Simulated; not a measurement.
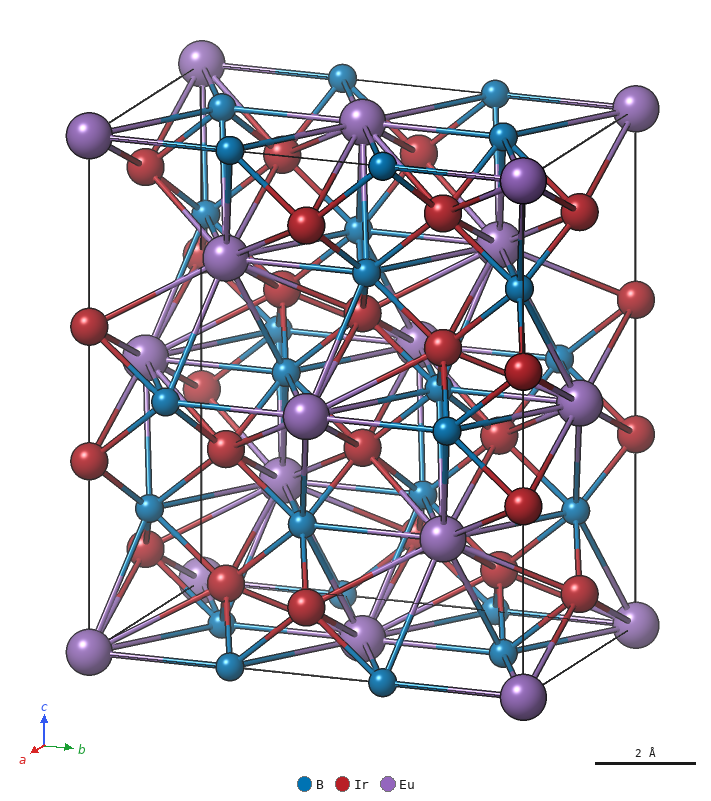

Drawn in the ball-and-stick manner and seen slightly off an axis. The parallelepiped is the conventional unit cell. Cell: a = 6.06 Å, b = 9.42 Å, c = 10.76 Å, α = 90.00°, β = 90.00°, γ = 90.00°.

The geometry is that of a structure as deposited in the Crystallography Open Database, scaled to 102.5 % of the listed volume, without relaxation. It went into a calculation with the program.

Notes on the structure:

Answer. The stoichiometry is EuB2Ir2. The structure has Fddd (No. 70) symmetry and a face-centred orthorhombic lattice. It has 40 atoms to the cell (8 Eu, 16 B, 16 Ir). B is coordinated by five Eu and four Ir (about 3.1 to 3.5 Å to Eu, 2.1 to 2.2 Å to Ir). Each Eu has ten B and eight Ir (about 3.1 to 3.5 Å to B, 3.1 to 3.3 Å to Ir). Some metal-metal contacts may not be counted. The bonds build a three-dimensional framework.

The numbers come from DFT, PAW plane waves, PBE, using E_cut = 420 eV, k-points about 0.34 Å⁻¹ apart, Fermi-Dirac smearing of 0.1 eV, collinear spins.

Which atoms carry magnetic moments in this run, and how do they order?

Answer. The state reached is ferromagnetic. Sizes: Eu 6.6 μB; net moment 13.6 μB in the run's cell of 10 atoms.

What does the calculation say: metal or gapped?

Answer. No gap: in this calculation bands cross the Fermi level.

List the Bader charges.

Answer. Eu +1.44 e; B +0.04 e; Ir -0.76 e.

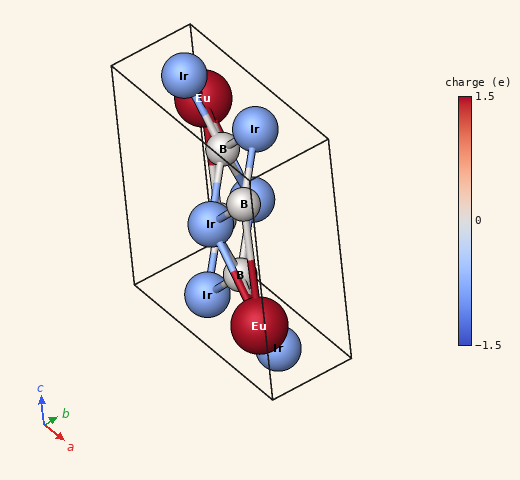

The atoms coloured by those charges. The run's cell of 10 atoms is drawn in a reduced setting, so axes and origin can differ from the first picture.

Is this an equilibrium geometry for the method given?

Answer. No. The largest force is 0.08 eV/Å, on B. The pressure is -1.9 GPa, so the cell would contract.

Timing: the run behind this (10 atoms in its input) took 57 s (wall time) on 2 threads (processor not recorded). The program was a development build.
